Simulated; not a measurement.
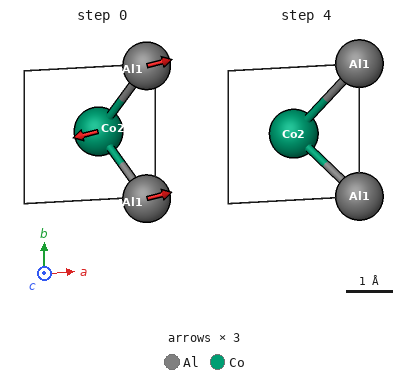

The structure of crystalline AlCo (set up in P1) before (left) and after (right) a relaxation, at one scale. The red arrows give the displacements, 3 times their true length.

The picture is a ball-and-stick view of the cell of the calculation, seen along the c axis.

Case: all atoms moved at random, sigma 0.25 Å for each component, cell strained at random, sigma 0.03; relaxed back.

Computed with DFT PBEsol, scalar-relativistic, plane waves, PAW.

Input file:
```yaml
crystal:
  lattice:
    - [2.8740464231, 0.0820321147, 0.0560755029]
    - [0.0820321147, 2.9036012693, 0.0676582323]
    - [0.0560755029, 0.0676582323, 2.6106937586]
  atoms:
    - { symbol: Al, position: [-0.0668244271, -0.0131771631, 0.006465285] }
    - { symbol: Co, position: [0.5668244271, 0.5131771631, 0.493534715] }
basis:
  ecutwfc: 420
kpoints:
  mp_grid: { grid: [12, 12, 12] }
hamiltonian:
  xc: pbesol
scf:
  occupations: { method: gaussian, width: 0.15 }
output:
  forces: true
  stress: true
  eigenvalues: true
relax:
  adjacent_minimum: "off"
  f_tol: 0.01
  max_steps: 80
```

Run as
```bash
dft run input.yaml --threads 2 --pin off --max-ram 5120MiB --backend cpu --events-out ev --progress --plain --runs-dir out
```

Describe what moved and what it gained.

Answer. The largest moves, 0.20 Å, are those of Al1 and Co2. Al1 goes roughly along [3 1 0]. By element the largest moves are Al 0.20 Å, Co 0.20 Å. The lattice vectors keep their values. Among the contacts that change: Al1–Co2 2.714 → 2.404 Å, Al1–Co2 (another image) 2.826 → 2.543 Å, Al1–Co2 (another image) 2.122 → 2.404 Å, Al1–Co2 (another image) 2.295 → 2.543 Å. Within 0.06 Å the space group is P1 at the start and C2/m at the end; at a tighter tolerance it can be lower. After 3 accepted moves (4 points after the start) the energy has fallen by 324 meV per atom. Largest force component: 3.3 eV/Å at the start, 0.00014 eV/Å at the end. 1 step only repeated the SCF at the same geometry.

Limits of the set-up: an element that often carries a moment was run without spin polarisation.

Timing: the PBEsol relaxation behind this (2 atoms in its input) needed 58 s on 2 threads of Intel Xeon Platinum 8259CL (Skylake/Cascade Lake), with a peak memory of 0.69 GiB. The host was shared, so the time is rough. The program was a development build.
